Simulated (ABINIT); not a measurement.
**Geometry relaxation, with input and output: BeNi (part 1 of 3)**

The run: geometry relaxation of BeNi (Pm-3m, 2 atoms in the cell). Method and program: Kohn-Sham DFT of a periodic cell, LDA, JTH PAW LDA v2.0, spin-polarised (ABINIT 10.8.3).

The structure derives from a Materials Project entry.

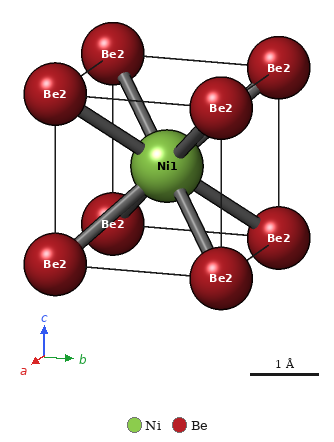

Figure 1. The structure as given in the input (ball-and-stick view of the cell of the calculation, seen slightly off an axis; atoms are numbered from 1 in the order of the input). An atom can appear more than once, as a periodic image. Near neighbours in the periodic cell (some may lie outside the picture): Ni has 8 Be at 2.24 Å; Be has 8 Ni at 2.24 Å.

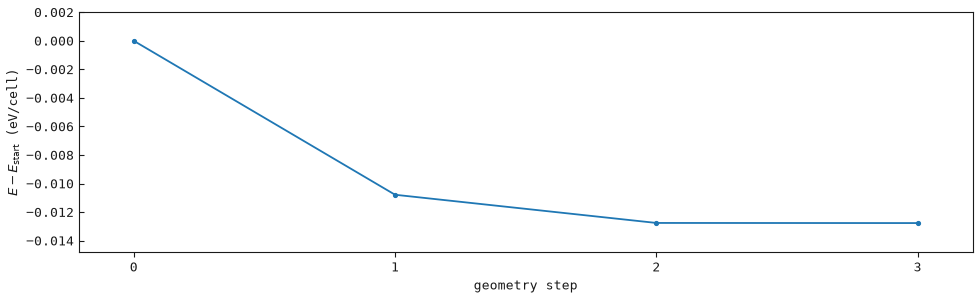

Figure 2. Progress of the relaxation, step by step (steps are counted from 0).

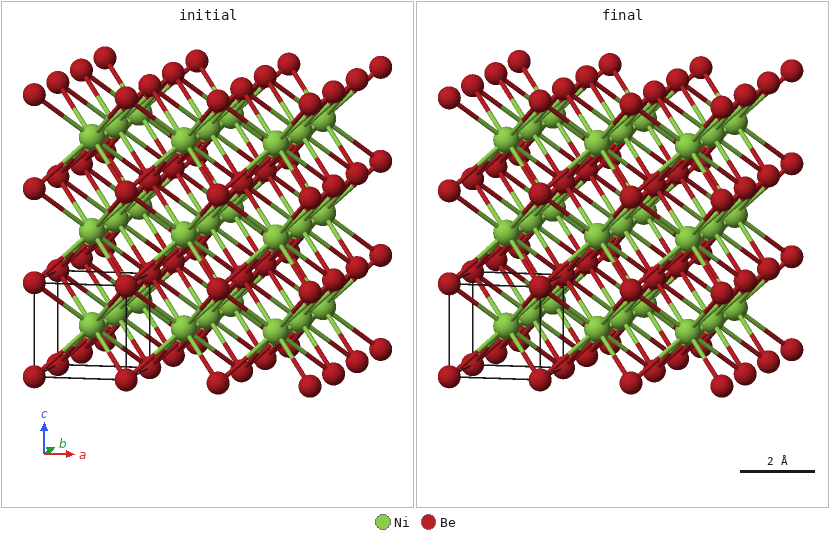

Figure 3. Before (left) and after (right) the relaxation, at one scale (ball-and-stick view of the cell of the calculation, repeated 3 × 3 × 3, seen slightly off an axis). The atoms keep their places relative to the cell (all moves are under 0.005 Å). Cell: a = b = c 2.587 → 2.558 Å (−1.1 %). Volume −3.4 %. Among the contacts that change: Ni1–Be2 2.240 → 2.215 Å. The space group stays Pm-3m (No. 221). After 3 geometry steps the energy has fallen by 12.8 meV per cell of the calculation. All forces vanish by symmetry, so only the cell relaxes. (Atoms are counted from 1 in the order of the input.)

These pictures come from the run below.

### Input
```
# Pseudopotentials
pp_dirpath "./"
pseudos "Ni.LDA_PW-JTH.xml, Be.LDA_PW-JTH.xml"

# Structure
acell 3*1.0
rprim
     4.8887207096     0.0000000000     0.0000000000
     0.0000000000     4.8887207096     0.0000000000
     0.0000000000     0.0000000000     4.8887207096
ntypat 2
znucl 28 4
natom 2
typat 1 2
chkprim 0
chksymtnons 0
tolsym 1.0e-6
xred
            1/2            1/2            1/2
            0.0            0.0            0.0

# Plane-wave basis
ecut 41.0
pawecutdg 63.0
ecutsm 0.5

# k points
kptopt 1
ngkpt 8 8 8
nshiftk 1
shiftk 0.0 0.0 0.0

# Exchange and correlation
ixc 7

# Bands and occupations
nband 16
occopt 3
tsmear 0.00183747

# Spin
nsppol 2
spinat
     0.0000000000     0.0000000000     1.0000000000
     0.0000000000     0.0000000000     0.0000000000

# SCF cycle
nstep 80
tolvrs 1.0e-10

# Output
iomode 3
prteig 0
prtebands 0
prtwf 0
prtden 0

# Relaxation
ionmov 2
optcell 2
ntime 50
tolmxf 2.0e-5
dilatmx 1.08
```

Launch command:
```bash
abinit run.abi > log 2>&1
```

### Log
```
.Version 10.8.3 of ABINIT
 Symmetries : space group Pm -3 m (#221); Bravais cP (primitive cubic)
================================================================================
 Values of the parameters that define the memory need of the present run
     intxc =       0    ionmov =       2      iscf =      17    lmnmax =      18
     lnmax =       6     mgfft =      32  mpssoang =       3    mqgrid =    3001
     natom =       2  nloc_mem =       2    nspden =       2   nspinor =       1
    nsppol =       2      nsym =      48    n1xccc =       1    ntypat =       2
    occopt =       3   xclevel =       1
       mpw =        1861          nfft =       32768          nkpt =          35
 PAW method is used; the additional fine FFT grid is defined by:
   mgfftf=        40    nfftf =     64000
================================================================================
================================================================================

--------------------------------------------------------------------------------
------------- Echo of variables that govern the present computation ------------
--------------------------------------------------------------------------------
 -outvars: echo values of preprocessed input variables --------
            acell      1.0000000000E+00  1.0000000000E+00  1.0000000000E+00 Bohr
              amu      5.86900000E+01  9.01218200E+00
          chkprim           0
      chksymtnons           0
          dilatmx      1.08000000E+00
             ecut      4.10000000E+01 Hartree
           ecutsm      5.00000000E-01 Hartree
           ionmov           2
              ixc           7
         kptrlatt        8    0    0      0    8    0      0    0    8
          kptrlen      3.91097657E+01
            natom           2
            nband          16
            ngfft          32      32      32
          ngfftdg          40      40      40
             nkpt          35
           nspden           2
           nsppol           2
            nstep          80
             nsym          48
            ntime          50
           ntypat           2
           occopt           3
          optcell           2
        pawecutdg      6.30000000E+01 Hartree
           prtden           0
        prtebands           0
           prteig           0
            prtwf           0
            rprim      4.8887207096E+00  0.0000000000E+00  0.0000000000E+00
                       0.0000000000E+00  4.8887207096E+00  0.0000000000E+00
                       0.0000000000E+00  0.0000000000E+00  4.8887207096E+00
          spgroup         221
           spinat      0.0000000000E+00  0.0000000000E+00  1.0000000000E+00
                       0.0000000000E+00  0.0000000000E+00  0.0000000000E+00
           tolmxf      2.00000000E-05
           tolsym      1.00000000E-06
           tolvrs      1.00000000E-10
           tsmear      1.83747000E-03 Hartree
            typat      1  2
           useylm           1
           xangst      1.2934997941E+00  1.2934997941E+00  1.2934997941E+00
                       0.0000000000E+00  0.0000000000E+00  0.0000000000E+00
            xcart      2.4443603548E+00  2.4443603548E+00  2.4443603548E+00
                       0.0000000000E+00  0.0000000000E+00  0.0000000000E+00
             xred      5.0000000000E-01  5.0000000000E-01  5.0000000000E-01
                       0.0000000000E+00  0.0000000000E+00  0.0000000000E+00
            znucl       28.00000    4.00000

================================================================================

 chkinp: Checking input parameters for consistency.

================================================================================
== DATASET  1 ==================================================================

--- !DatasetInfo
iteration_state: {dtset: 1, }
dimensions: {natom: 2, nkpt: 35, mband: 16, nsppol: 2, nspinor: 1, nspden: 2, mpw: 1861, }
cutoff_energies: {ecut:  41.0, pawecutdg:  63.0, }
electrons: {nelect:   2.20000000E+01, charge:   0.00000000E+00, occopt:   3.00000000E+00, tsmear:   1.83747000E-03, }
meta: {optdriver: 0, ionmov: 2, optcell: 2, iscf: 17, paral_kgb: 0, }
...

 Exchange-correlation functional for the present dataset will be:
  LDA: Perdew-Wang 92 LSD fit to Ceperley-Alder data - ixc=7
  J.P.Perdew and Y.Wang, PRB 45, 13244 (1992)

 Real(R)+Recip(G) space primitive vectors, cartesian coordinates (Bohr,Bohr^-1):
 R(1)=  4.8887207  0.0000000  0.0000000  G(1)=  0.2045525  0.0000000  0.0000000
 R(2)=  0.0000000  4.8887207  0.0000000  G(2)=  0.0000000  0.2045525  0.0000000
 R(3)=  0.0000000  0.0000000  4.8887207  G(3)=  0.0000000  0.0000000  0.2045525
 Unit cell volume ucvol=  1.1683842E+02 bohr^3
 Angles (23,13,12)=  9.00000000E+01  9.00000000E+01  9.00000000E+01 degrees

 Coarse grid specifications (used for wave-functions):

 getcut: wavevector=  0.0000  0.0000  0.0000  ngfft=  32  32  32
         ecut(hartree)=     47.822   => boxcut(ratio)=   2.10268

 Fine grid specifications (used for densities):

 getcut: wavevector=  0.0000  0.0000  0.0000  ngfft=  40  40  40
         ecut(hartree)=     73.483   => boxcut(ratio)=   2.12034

--- Pseudopotential description ------------------------------------------------
- pspini: atom type   1  psp file is ./Ni.LDA_PW-JTH.xml
 Pseudopotential format is: paw10
 basis_size (lnmax)=  6 (lmn_size= 18), orbitals=   0   0   1   1   2   2
 Spheres core radius: rc_sph= 1.81432190
 Shapefunction is SIN type: shapef(r)=[sin(pi*r/rshp)/(pi*r/rshp)]**2
 Radius for shape functions =  1.60094920
 Compensation charge density is not taken into account in XC energy/potential

- pspini: atom type   2  psp file is ./Be.LDA_PW-JTH.xml
 Pseudopotential format is: paw10
 basis_size (lnmax)=  4 (lmn_size=  8), orbitals=   0   0   1   1
 Spheres core radius: rc_sph= 1.60727588
 Shapefunction is SIN type: shapef(r)=[sin(pi*r/rshp)/(pi*r/rshp)]**2
 Radius for shape functions =  1.40108027
 Compensation charge density is not taken into account in XC energy/potential

   5.63514813E+02                                ecore*ucvol(ha*bohr**3)
--------------------------------------------------------------------------------

================================================================================

=== [ionmov= 2] Broyden-Fletcher-Goldfarb-Shanno method (forces)
================================================================================

--- Iteration: ( 1/50) Internal Cycle: (1/1)
--------------------------------------------------------------------------------

---SELF-CONSISTENT-FIELD CONVERGENCE--------------------------------------------

--- !BeginCycle
iteration_state: {dtset: 1, itime: 1, icycle: 1, }
solver: {iscf: 17, nstep: 80, nline: 4, wfoptalg: 10, }
tolerances: {tolvrs: 1.00E-10, }
...

     iter   Etot(hartree)      deltaE(h)  residm     nres2   difmagsph maxmagsph
 ETOT  1  -182.24329411748    -1.822E+02 2.655E+01 9.216E+01 2.078E-01 2.078E-01
 ETOT  2  -185.98958963051    -3.746E+00 5.759E-02 4.313E+02 1.753E-01 3.250E-02
 ETOT  3  -185.65606142739     3.335E-01 1.015E-01 9.407E+00 1.588E-01 1.913E-01
 ETOT  4  -185.64875739552     7.304E-03 1.439E-02 2.162E+00 1.781E-02 1.735E-01
 ETOT  5  -185.64830636722     4.510E-04 1.009E-02 3.734E-01 3.963E-02 1.338E-01
 ETOT  6  -185.64825124650     5.512E-05 7.493E-03 2.171E-01 5.026E-02 8.358E-02
 ETOT  7  -185.64817366995     7.758E-05 1.431E-03 1.512E-01 1.725E-02 6.633E-02
 ETOT  8  -185.64812880782     4.486E-05 5.230E-04 1.180E-03 3.775E-02 2.858E-02
 ETOT  9  -185.64813454760    -5.740E-06 9.967E-04 5.412E-03 9.934E-03 1.865E-02
 ETOT 10  -185.64813326662     1.281E-06 2.752E-04 1.191E-04 1.158E-02 7.064E-03
 ETOT 11  -185.64813357170    -3.051E-07 7.308E-04 6.494E-05 9.802E-03 2.738E-03
 ETOT 12  -185.64813358575    -1.405E-08 3.171E-04 2.420E-06 2.227E-03 5.113E-04
 ETOT 13  -185.64813358592    -1.648E-10 5.011E-04 2.724E-07 2.940E-04 2.173E-04
 ETOT 14  -185.64813358608    -1.624E-10 3.271E-04 2.994E-09 2.049E-04 1.237E-05
 ETOT 15  -185.64813358609    -5.002E-12 3.048E-04 9.704E-10 2.225E-05 9.883E-06
 ETOT 16  -185.64813358608     1.705E-12 3.001E-04 1.046E-10 8.300E-06 1.582E-06
 ETOT 17  -185.64813358609    -1.052E-12 1.998E-04 3.303E-13 1.900E-06 3.177E-07

 At SCF step   17       nres2   =  3.30E-13 < tolvrs=  1.00E-10 =>converged.

 Cartesian components of stress tensor (hartree/bohr^3)
  sigma(1 1)=  2.31411737E-04  sigma(3 2)=  0.00000000E+00
  sigma(2 2)=  2.31411737E-04  sigma(3 1)=  0.00000000E+00
  sigma(3 3)=  2.31411737E-04  sigma(2 1)=  0.00000000E+00

--- !ResultsGS
iteration_state: {dtset: 1, itime: 1, icycle: 1, }
comment   : Summary of ground state results
lattice_vectors:
- [  4.8887207,   0.0000000,   0.0000000, ]
- [  0.0000000,   4.8887207,   0.0000000, ]
- [  0.0000000,   0.0000000,   4.8887207, ]
lattice_lengths: [   4.88872,    4.88872,    4.88872, ]
lattice_angles: [ 90.000,  90.000,  90.000, ] # degrees, (23, 13, 12)
lattice_volume:   1.1683842E+02
convergence: {deltae: -1.052E-12, res2:  3.303E-13, residm:  1.998E-04, diffor: null, }
etotal    :  -1.85648134E+02
entropy   :   0.00000000E+00
fermie    :   3.82677534E-01
cartesian_stress_tensor: # hartree/bohr^3
- [  2.31411737E-04,   0.00000000E+00,   0.00000000E+00, ]
- [  0.00000000E+00,   2.31411737E-04,   0.00000000E+00, ]
- [  0.00000000E+00,   0.00000000E+00,   2.31411737E-04, ]
pressure_GPa:  -6.8084E+00
xred      :
- [  5.0000E-01,   5.0000E-01,   5.0000E-01, Ni]
- [  0.0000E+00,   0.0000E+00,   0.0000E+00, Be]
cartesian_forces: # hartree/bohr
- [ -0.00000000E+00,  -0.00000000E+00,  -0.00000000E+00, ]
- [ -0.00000000E+00,  -0.00000000E+00,  -0.00000000E+00, ]
force_length_stats: {min:   0.00000000E+00, max:   0.00000000E+00, mean:   0.00000000E+00, }
...

 Integrated electronic and magnetization densities in atomic spheres:
 ------------------------------------------------------------------------------------------------------------
 Radius=ratsph(iatom), smearing ratsm=  0.0000. Diff(up-dn)=approximate z local magnetic moment.
    Atom    Radius    up_density   dn_density  Total(up+dn)  Diff(up-dn)
    1 Ni   1.81432     7.956318     7.956318     15.912636    -0.000000
    2 Be   1.60728     1.311572     1.311572      2.623145    -0.000000
 ------------------------------------------------------------------------------------------------------------
  Sum:                 9.267890     9.267891     18.535781    -0.000000
 Total magnetization (from the atomic spheres):               -0.000000
 Total magnetization (exact up - dn):                         -0.000000

---OUTPUT-----------------------------------------------------------------------

 Cartesian coordinates (xcart) [bohr]
  2.44436035480000E+00  2.44436035480000E+00  2.44436035480000E+00
  0.00000000000000E+00  0.00000000000000E+00  0.00000000000000E+00
 Reduced coordinates (xred)
  5.00000000000000E-01  5.00000000000000E-01  5.00000000000000E-01
  0.00000000000000E+00  0.00000000000000E+00  0.00000000000000E+00
 Cartesian forces (fcart) [Ha/bohr]; max,rms= 0.00000E+00 0.00000E+00 (free atoms)
 -0.00000000000000E+00 -0.00000000000000E+00 -0.00000000000000E+00
 -0.00000000000000E+00 -0.00000000000000E+00 -0.00000000000000E+00
 Gradient of E wrt nuclear positions in reduced coordinates (gred)
  0.00000000000000E+00  0.00000000000000E+00  0.00000000000000E+00
  0.00000000000000E+00  0.00000000000000E+00  0.00000000000000E+00
 Scale of Primitive Cell (acell) [bohr]
  1.00000000000000E+00  1.00000000000000E+00  1.00000000000000E+00
 Real space primitive translations (rprimd) [bohr]
  4.88872070960000E+00  0.00000000000000E+00  0.00000000000000E+00
  0.00000000000000E+00  4.88872070960000E+00  0.00000000000000E+00
  0.00000000000000E+00  0.00000000000000E+00  4.88872070960000E+00
 Unitary Cell Volume (ucvol) [Bohr^3]=  1.16838421446671E+02
 Angles (23,13,12)= [degrees]
  9.00000000000000E+01  9.00000000000000E+01  9.00000000000000E+01
 Lengths [Bohr]
  4.88872070960000E+00  4.88872070960000E+00  4.88872070960000E+00
 Stress tensor in cartesian coordinates (strten) [Ha/bohr^3]
  2.31411736897932E-04  0.00000000000000E+00  0.00000000000000E+00
  0.00000000000000E+00  2.31411736897925E-04  0.00000000000000E+00
  0.00000000000000E+00  0.00000000000000E+00  2.31411736897912E-04
 Total energy (etotal) [Ha]= -1.85648133586085E+02

--- Iteration: ( 2/50) Internal Cycle: (1/1)
--------------------------------------------------------------------------------

---SELF-CONSISTENT-FIELD CONVERGENCE--------------------------------------------

--- !BeginCycle
iteration_state: {dtset: 1, itime: 2, icycle: 1, }
solver: {iscf: 17, nstep: 80, nline: 4, wfoptalg: 10, }
tolerances: {tolvrs: 1.00E-10, }
...

     iter   Etot(hartree)      deltaE(h)  residm     nres2   difmagsph maxmagsph
 ETOT  1  -185.68881009202    -1.857E+02 1.301E+01 6.840E+01 3.996E-07 3.996E-07
 ETOT  2  -185.93563829567    -2.468E-01 2.232E-02 4.794E+02 4.717E-06 4.318E-06
 ETOT  3  -185.64269061473     2.929E-01 6.138E-02 2.543E-01 2.323E-04 2.280E-04
 ETOT  4  -185.64888738976    -6.197E-03 2.384E-03 2.972E-01 2.039E-04 2.409E-05
 ETOT  5  -185.64871798220     1.694E-04 1.648E-04 1.465E-01 8.705E-07 2.396E-05
 ETOT  6  -185.64853203721     1.859E-04 1.488E-04 1.209E-03 4.689E-06 2.014E-05
 ETOT  7  -185.64853035493     1.682E-06 3.882E-05 2.440E-04 2.160E-06 1.798E-05
 ETOT  8  -185.64852986292     4.920E-07 3.173E-05 1.715E-06 4.169E-06 1.381E-05
 ETOT  9  -185.64852986283     8.944E-11 8.619E-05 1.517E-07 1.929E-06 1.188E-05
 ETOT 10  -185.64852986263     2.083E-10 2.430E-05 8.169E-10 2.085E-06 9.796E-06
 ETOT 11  -185.64852986263    -5.315E-12 1.227E-04 2.197E-09 2.111E-06 7.684E-06
 ETOT 12  -185.64852986263     2.188E-12 3.143E-05 1.118E-09 2.047E-06 5.638E-06
 ETOT 13  -185.64852986263     2.075E-12 1.407E-04 6.334E-11 3.229E-06 2.409E-06

 At SCF step   13       nres2   =  6.33E-11 < tolvrs=  1.00E-10 =>converged.

 Cartesian components of stress tensor (hartree/bohr^3)
  sigma(1 1)=  9.50264591E-05  sigma(3 2)=  0.00000000E+00
  sigma(2 2)=  9.50264591E-05  sigma(3 1)=  0.00000000E+00
  sigma(3 3)=  9.50264591E-05  sigma(2 1)=  0.00000000E+00
```

Cost: a run of the LDA cell relaxation behind this (2 atoms in its input) took 3.1 min on one thread of Arm Neoverse V2. The host was shared with other jobs, which can slow a run.
